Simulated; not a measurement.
Run report: ZnO, geometry relaxation (part 1 of 3)

System: ZnO (slab, 16 atoms in the cell).
Method: DFT PBEsol, scalar-relativistic, plane waves, PAW, no spin polarisation.

The structure derives from an entry of the Crystallography Open Database. It belongs to a series of runs on one base structure; here: (1 0 0) slab, atoms relaxed.

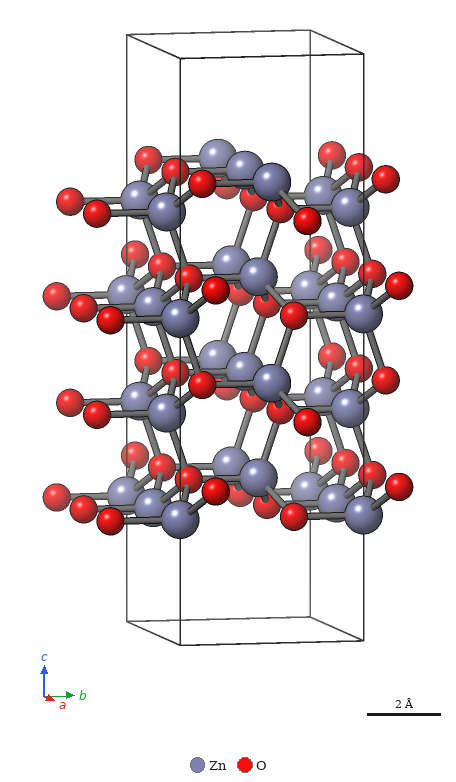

Fig. 1: The input geometry (ball-and-stick view of the 2 × 1 repeat of the cell, with the vacuum cut short, seen slightly off an axis; bonded neighbours outside the cell are drawn too). An atom can appear more than once, as a periodic image. Near neighbours in the periodic cell (some may lie outside the picture): Zn has 3 O at 1.97 to 1.98 Å; O has 3 Zn at 1.97 to 1.98 Å; Zn has 4 O at 1.97 to 1.98 Å; O has 4 Zn at 1.97 to 1.98 Å.

## Results in brief

```json
{"quantity": "outcome", "value": "converged"}
{"quantity": "electrons treated", "value": "144"}
{"quantity": "free energy", "value": "−30734.9339 eV"}
{"quantity": "vacuum level above the Fermi level, top face", "value": "5.37 eV"}
{"quantity": "vacuum level above the Fermi level, bottom face", "value": "5.37 eV"}
{"quantity": "Fermi energy", "value": "0.729 eV"}
{"quantity": "gap on the k-point mesh", "value": "0.87 eV"}
{"quantity": "final volume", "value": "409.68 Å³"}
{"quantity": "vacuum level above the Fermi level (upper face)", "value": "5.37 eV"}
{"quantity": "largest force (length of the vector) at the end", "value": "0.015 eV/Å"}
{"quantity": "hardware", "value": "2 threads of Arm Neoverse V1, 24 GiB of memory available, shared host"}
{"quantity": "wall time", "value": "4.9 min (CPU time 9.7 min)"}
{"quantity": "peak memory", "value": "0.97 GiB"}
```

The program warns: the exchange-correlation potential is rough where the density is thin.

## The input
```yaml
crystal:
  lattice:
    - [3.2300235105, 0.0, 0.0]
    - [0.0, 5.2142972728, 0.0]
    - [0.0, 0.0, 24.3242747163]
  atoms:
    - { symbol: Zn, position: [0.0, 0.9984156875, 0.3083339622] }
    - { symbol: O, position: [0.0, 0.6194843125, 0.3083339622] }
    - { symbol: Zn, position: [0.5, 0.4984156875, 0.3466671697] }
    - { symbol: O, position: [0.5, 0.1194843125, 0.3466671697] }
    - { symbol: Zn, position: [0.5, 0.9984156875, 0.4233335849] }
    - { symbol: O, position: [0.5, 0.6194843125, 0.4233335849] }
    - { symbol: Zn, position: [0.0, 0.4984156875, 0.4616667924] }
    - { symbol: O, position: [0.0, 0.1194843125, 0.4616667924] }
    - { symbol: Zn, position: [0.0, 0.9984156875, 0.5383332076] }
    - { symbol: O, position: [0.0, 0.6194843125, 0.5383332076] }
    - { symbol: Zn, position: [0.5, 0.4984156875, 0.5766664151] }
    - { symbol: O, position: [0.5, 0.1194843125, 0.5766664151] }
    - { symbol: Zn, position: [0.5, 0.9984156875, 0.6533328303] }
    - { symbol: O, position: [0.5, 0.6194843125, 0.6533328303] }
    - { symbol: Zn, position: [0.0, 0.4984156875, 0.6916660378] }
    - { symbol: O, position: [0.0, 0.1194843125, 0.6916660378] }
basis:
  ecutwfc: 420
kpoints:
  mp_grid: { grid: [8, 5, 1] }
hamiltonian:
  xc: pbesol
scf:
  occupations: { method: gaussian, width: 0.05 }
output:
  forces: true
  eigenvalues: true
  write_density: true
  write_potential: true
  elf: true
  volumetric_format: npy
relax:
  adjacent_minimum: "off"
  f_tol: 0.02
  max_steps: 60
efield:
  axis: 3
  dipole_correction: true
  ramp_width: 0.04
```

Launched with:
```bash
dft run input.yaml --threads 2 --pin off --max-ram 5120MiB --backend cpu --events-out ev --progress --plain --runs-dir out
```

## What the program printed
```
Engine: dft, aarch64-unknown-linux-gnu
Pseudopotentials: kind: paw
Pseudopotential: Zn, paw, valence charge 12, recommended cutoff 420 eV (normal), Zn.paw
Pseudopotential: O, paw, valence charge 6, recommended cutoff 420 eV (normal), O.paw
Functional definition: PBEsol
  exchange = pbesol_x
  correlation = pbesol_c
Crystal: 16 atoms, lattice volume = 409.677 Å³
Basis set: ecut = 420 eV, 8055 PW (Γ), exchange–correlation on 48×72×360 points (8 copies of the dense FFT grid, shifted against one another)
Bands: 88, of which v1, the nominal top of the filled ones, is band 72 counted from 1 (71 counted from 0)
Symmetry: 2 space group operations
k-points: 15 of 40 (time reversal used)
Non-local potential: Zn, projectors of the file, l = 0: 2, l = 1: 2, l = 2: 3, l = 3: 1
Non-local potential: O, projectors of the file, l = 0: 2, l = 1: 2, l = 2: 1
PAW form: soft (Blöchl's): semilocal exchange-correlation on the pseudo side does not see the compensation charge
PAW frozen core: Zn, regenerated for the run's functional, and the local potential with it (the file was generated under x = pbe(κ = 0.804, μ = 0.2195149727645171), c = pbe(β = 0.06672455060314922))
PAW frozen core: O, regenerated for the run's functional, and the local potential with it (the file was generated under x = pbe(κ = 0.804, μ = 0.2195149727645171), c = pbe(β = 0.06672455060314922))
PAW one-centre angular grid: Zn, 590 points (default); XC on 64 Gauss nodes
PAW one-centre angular grid: O, 110 points (default); XC on 64 Gauss nodes
Initial density: superposition of atomic densities (neutral atoms: chi_scale 0, normalization atom), corrected by the library's trained network
Initial wavefunctions: pseudopotential atomic-orbital guess
Functional: x = pbesol(κ = 0.804, μ = 0.12345679012345678), c = pbesol(β = 0.046)
SCF iter   1: F=—  HF=-30734.274056 eV  |F-HF|=—  |Δ(HF+E_count)|=         —  Δρ=1.09e-2  dr2=3.98e-1  ethr=1.77e-3  p=0.000 e·Å  D=6.68e-14 V/Å  ΔV_dip=-0.00 eV  dr2_dipole=6.97e-10  V_vac-E_F(+/−)=4.73/4.73 eV  ⟨swp⟩=7.9  Hψ=6258  notcnv=0  defer=40
efield: sawtooth ramp at fractional position 0.9800 (placed from the atoms, in the widest stretch of the axis that holds none; the zero of the levels goes with the place), width 0.0400; the density the first Hamiltonian is built on has a dipole p = 0.000 e·Å; the dipole correction subtracts the counter field D = 6.68e-14 V/Å, which shifts the + side's vacuum level by -0.00 eV against the − side's; the planar-averaged density in the ramp window peaks in size at 1.2e-5 e/Å³
preconditioner: auto → Resta (q_TF=auto, 2.292 Å⁻¹)  ε∞=4.6  [insulator: Δε(μ)=0.325 eV  Ē_g=11.622 eV  σ=0.050 eV  W_gap=1.00  n_scr=68 (ndim 8)  ℏωp=22.0 eV  f_vac=0.513  D(μ)=0.00/eV (n_scr^D=0)  ε∞_Penn≈4.6  vacuum switching on, ρ_ref=9.8e-3 e/Å³]
SCF iter   2: F=—  HF=-30734.176831 eV  |F-HF|=—  |Δ(HF+E_count)|=   9.72e-2  Δρ=2.71e-3  dr2=1.89e-2  ethr=2.76e-4  p=0.000 e·Å  D=3.98e-6 V/Å  ΔV_dip=-0.00 eV  dr2_dipole=8.08e-10  V_vac-E_F(+/−)=4.94/4.94 eV  ⟨swp⟩=2.1  Hψ=2684  notcnv=0  defer=157
SCF iter   3: F=—  HF=-30734.173144 eV  |F-HF|=—  |Δ(HF+E_count)|=   3.69e-3  Δρ=7.52e-4  dr2=2.33e-3  ethr=1.31e-5  p=0.000 e·Å  D=1.12e-6 V/Å  ΔV_dip=-0.00 eV  dr2_dipole=4.32e-12  V_vac-E_F(+/−)=4.90/4.90 eV  ⟨swp⟩=2.0  Hψ=2257  notcnv=0  defer=157
SCF iter   4: F=—  HF=-30734.173533 eV  |F-HF|=—  |Δ(HF+E_count)|=   3.89e-4  Δρ=5.44e-4  dr2=1.03e-3  ethr=1.62e-6  p=0.000 e·Å  D=8.96e-7 V/Å  ΔV_dip=-0.00 eV  dr2_dipole=1.49e-10  V_vac-E_F(+/−)=4.91/4.91 eV  ⟨swp⟩=2.0  Hψ=2171  notcnv=0  defer=157
SCF iter   5: F=—  HF=-30734.173438 eV  |F-HF|=—  |Δ(HF+E_count)|=   9.55e-5  Δρ=1.15e-4  dr2=4.01e-5  ethr=7.18e-7  p=-0.000 e·Å  D=-2.31e-7 V/Å  ΔV_dip=0.00 eV  dr2_dipole=6.97e-12  V_vac-E_F(+/−)=4.90/4.90 eV  ⟨swp⟩=2.0  Hψ=2209  notcnv=0  defer=157
SCF iter   6: F=—  HF=-30734.173468 eV  |F-HF|=—  |Δ(HF+E_count)|=   3.06e-5  Δρ=1.01e-4  dr2=3.40e-5  ethr=6.94e-9  p=0.000 e·Å  D=5.65e-7 V/Å  ΔV_dip=-0.00 eV  dr2_dipole=2.73e-11  V_vac-E_F(+/−)=4.90/4.90 eV  ⟨swp⟩=22.0  Hψ=15999  notcnv=0
iter 7 did not close the SCF: its close was put off until two iterations running show no level that it waits for move by more than its bar (scf_convergence_deferred on its scf_iter line)
SCF iter   7: F=-30734.173462 eV  HF=-30734.173464 eV  |F-HF|=2.64e-6  |Δ(HF+E_count)|=   3.77e-6  Δρ=3.30e-5  dr2=3.26e-6  ethr=6.94e-9  p=0.000 e·Å  D=2.60e-7 V/Å  ΔV_dip=-0.00 eV  dr2_dipole=2.30e-12  V_vac-E_F(+/−)=4.90/4.90 eV  ⟨swp⟩=12.7  Hψ=12204  notcnv=0
SCF iter   8: F=-30734.173464 eV  HF=-30734.173464 eV  |F-HF|=1.78e-7  |Δ(HF+E_count)|=   5.76e-7  Δρ=8.05e-6  dr2=2.21e-7  ethr=2.26e-9  p=-0.000 e·Å  D=-5.49e-8 V/Å  ΔV_dip=0.00 eV  dr2_dipole=1.86e-13  V_vac-E_F(+/−)=4.90/4.90 eV  ⟨swp⟩=10.6  Hψ=11601  notcnv=0
SCF 1 converged in 8 iterations: F = -30734.173464 eV  dr2 = 2.21e-7
  greatest PAW one-centre occupation: 0.988 electrons in one spin orbital (limit 2), on the Zn atom at site 0 (counted from 0), in its partial waves of l = 2
relax step   1: F+E_penalty+E_count = -30734.17346369 eV  Δ(F+E_penalty+E_count) = +0.000e0 eV  max|allowed force component| = 1.418e0 eV/Å  Δτ_max = 0.0000 Å  (8 SCF iters, dr2 threshold 1.00e-5 eV, accepted)
Initial density: handed on by an earlier stage of this run
Initial wavefunctions: those handed on with the density
iter 1 solved again at ethr=5.36e-5 eV; its pass at ethr=3.10e-3 eV (dr2=7.72e-2 eV) is discarded
SCF iter   1: F=—  HF=-30734.648773 eV  |F-HF|=—  |Δ(HF+E_count)|=         —  Δρ=5.48e-3  dr2=7.60e-2  ethr=5.36e-5  p=-0.000 e·Å  D=-5.49e-8 V/Å  ΔV_dip=0.00 eV  dr2_dipole=5.67e-12  V_vac-E_F(+/−)=4.81/4.81 eV  ⟨swp⟩=1.7  Hψ=5019  notcnv=0  defer=156
efield: sawtooth ramp at fractional position 0.9800 (handed on by an earlier solve), width 0.0400; the density the first Hamiltonian is built on has a dipole p = -0.000 e·Å; the dipole correction subtracts the counter field D = -5.49e-8 V/Å, which shifts the + side's vacuum level by +0.00 eV against the − side's; the planar-averaged density in the ramp window peaks in size at 3.7e-6 e/Å³
preconditioner: auto → Resta (q_TF=auto, 2.292 Å⁻¹)  ε∞=4.5  [insulator: Δε(μ)=0.657 eV  Ē_g=11.774 eV  σ=0.050 eV  W_gap=1.00  n_scr=68 (ndim 8)  ℏωp=22.0 eV  f_vac=0.521  D(μ)=0.00/eV (n_scr^D=0)  ε∞_Penn≈4.5  vacuum switching on, ρ_ref=1.0e-2 e/Å³]
SCF iter   2: F=—  HF=-30734.632570 eV  |F-HF|=—  |Δ(HF+E_count)|=   1.62e-2  Δρ=2.72e-3  dr2=2.60e-2  ethr=5.27e-5  p=0.000 e·Å  D=1.41e-7 V/Å  ΔV_dip=-0.00 eV  dr2_dipole=1.11e-13  V_vac-E_F(+/−)=4.89/4.89 eV  ⟨swp⟩=2.0  Hψ=2063  notcnv=0  defer=156
SCF iter   3: F=—  HF=-30734.629080 eV  |F-HF|=—  |Δ(HF+E_count)|=   3.49e-3  Δρ=1.58e-3  dr2=7.51e-3  ethr=1.80e-5  p=0.000 e·Å  D=2.14e-8 V/Å  ΔV_dip=-0.00 eV  dr2_dipole=5.82e-12  V_vac-E_F(+/−)=5.04/5.04 eV  ⟨swp⟩=2.0  Hψ=2315  notcnv=0  defer=156
SCF iter   4: F=—  HF=-30734.626630 eV  |F-HF|=—  |Δ(HF+E_count)|=   2.45e-3  Δρ=3.67e-4  dr2=7.26e-4  ethr=5.22e-6  p=0.000 e·Å  D=2.65e-7 V/Å  ΔV_dip=-0.00 eV  dr2_dipole=1.73e-13  V_vac-E_F(+/−)=5.07/5.07 eV  ⟨swp⟩=2.0  Hψ=2263  notcnv=0  defer=156
SCF iter   5: F=—  HF=-30734.626861 eV  |F-HF|=—  |Δ(HF+E_count)|=   2.30e-4  Δρ=2.89e-4  dr2=3.45e-4  ethr=5.04e-7  p=0.000 e·Å  D=1.96e-7 V/Å  ΔV_dip=-0.00 eV  dr2_dipole=2.92e-13  V_vac-E_F(+/−)=5.09/5.09 eV  ⟨swp⟩=2.0  Hψ=2425  notcnv=0  defer=164
SCF iter   6: F=-30734.626857 eV  HF=-30734.626837 eV  |F-HF|=1.95e-5  |Δ(HF+E_count)|=   2.31e-5  Δρ=6.96e-5  dr2=2.27e-5  ethr=6.94e-8  p=0.000 e·Å  D=1.36e-7 V/Å  ΔV_dip=-0.00 eV  dr2_dipole=6.65e-13  V_vac-E_F(+/−)=5.10/5.10 eV  ⟨swp⟩=20.6  Hψ=14776  notcnv=0
SCF 2 converged in 6 iterations: F = -30734.626857 eV  dr2 = 2.27e-5
  greatest PAW one-centre occupation: 0.988 electrons in one spin orbital (limit 2), on the Zn atom at site 14 (counted from 0), in its partial waves of l = 2
relax step   2: F+E_penalty+E_count = -30734.62685692 eV  Δ(F+E_penalty+E_count) = -4.534e-1 eV  max|allowed force component| = 9.124e-1 eV/Å  Δτ_max = 0.1567 Å  (6 SCF iters, dr2 threshold 1.00e-4 eV, accepted)
SCF iter   1: F=—  HF=-30734.905812 eV  |F-HF|=—  |Δ(HF+E_count)|=         —  Δρ=7.12e-3  dr2=1.17e-1  ethr=8.20e-4  p=0.000 e·Å  D=1.36e-7 V/Å  ΔV_dip=-0.00 eV  dr2_dipole=4.16e-12  V_vac-E_F(+/−)=5.05/5.05 eV  ⟨swp⟩=4.9  Hψ=3946  notcnv=0  defer=139
efield: sawtooth ramp at fractional position 0.9800 (handed on by an earlier solve), width 0.0400; the density the first Hamiltonian is built on has a dipole p = 0.000 e·Å; the dipole correction subtracts the counter field D = 1.36e-7 V/Å, which shifts the + side's vacuum level by -0.00 eV against the − side's; the planar-averaged density in the ramp window peaks in size at 4.4e-6 e/Å³
preconditioner: auto → Resta (q_TF=auto, 2.292 Å⁻¹)  ε∞=4.4  [insulator: Δε(μ)=0.888 eV  Ē_g=11.963 eV  σ=0.050 eV  W_gap=1.00  n_scr=68 (ndim 8)  ℏωp=22.0 eV  f_vac=0.529  D(μ)=0.00/eV (n_scr^D=0)  ε∞_Penn≈4.4  vacuum switching on, ρ_ref=1.0e-2 e/Å³]
SCF iter   2: F=—  HF=-30734.887304 eV  |F-HF|=—  |Δ(HF+E_count)|=   1.85e-2  Δρ=3.31e-3  dr2=3.43e-2  ethr=8.14e-5  p=0.000 e·Å  D=9.33e-7 V/Å  ΔV_dip=-0.00 eV  dr2_dipole=6.70e-13  V_vac-E_F(+/−)=5.09/5.09 eV  ⟨swp⟩=2.5  Hψ=2610  notcnv=0  defer=158
SCF iter   3: F=—  HF=-30734.882809 eV  |F-HF|=—  |Δ(HF+E_count)|=   4.49e-3  Δρ=1.69e-3  dr2=1.06e-2  ethr=2.38e-5  p=0.000 e·Å  D=6.89e-7 V/Å  ΔV_dip=-0.00 eV  dr2_dipole=8.63e-12  V_vac-E_F(+/−)=5.18/5.18 eV  ⟨swp⟩=2.0  Hψ=2222  notcnv=0  defer=158
SCF iter   4: F=—  HF=-30734.882063 eV  |F-HF|=—  |Δ(HF+E_count)|=   7.46e-4  Δρ=5.10e-4  dr2=1.14e-3  ethr=7.35e-6  p=-0.000 e·Å  D=-2.55e-8 V/Å  ΔV_dip=0.00 eV  dr2_dipole=3.06e-13  V_vac-E_F(+/−)=5.25/5.25 eV  ⟨swp⟩=2.0  Hψ=2185  notcnv=0  defer=158
SCF iter   5: F=—  HF=-30734.882250 eV  |F-HF|=—  |Δ(HF+E_count)|=   1.87e-4  Δρ=3.38e-4  dr2=4.58e-4  ethr=7.95e-7  p=-0.000 e·Å  D=-1.11e-7 V/Å  ΔV_dip=0.00 eV  dr2_dipole=2.43e-12  V_vac-E_F(+/−)=5.27/5.27 eV  ⟨swp⟩=2.0  Hψ=2304  notcnv=0  defer=158
SCF iter   6: F=-30734.882254 eV  HF=-30734.882246 eV  |F-HF|=8.45e-6  |Δ(HF+E_count)|=   4.37e-6  Δρ=8.23e-5  dr2=3.64e-5  ethr=3.61e-8  p=0.000 e·Å  D=7.91e-8 V/Å  ΔV_dip=-0.00 eV  dr2_dipole=1.40e-12  V_vac-E_F(+/−)=5.28/5.28 eV  ⟨swp⟩=20.7  Hψ=15465  notcnv=0
SCF 3 converged in 6 iterations: F = -30734.882254 eV  dr2 = 3.64e-5
relax step   3: F+E_penalty+E_count = -30734.88225412 eV  Δ(F+E_penalty+E_count) = -2.554e-1 eV  max|allowed force component| = 6.808e-1 eV/Å  Δτ_max = 0.1901 Å  (6 SCF iters, dr2 threshold 5.20e-5 eV, accepted)
```
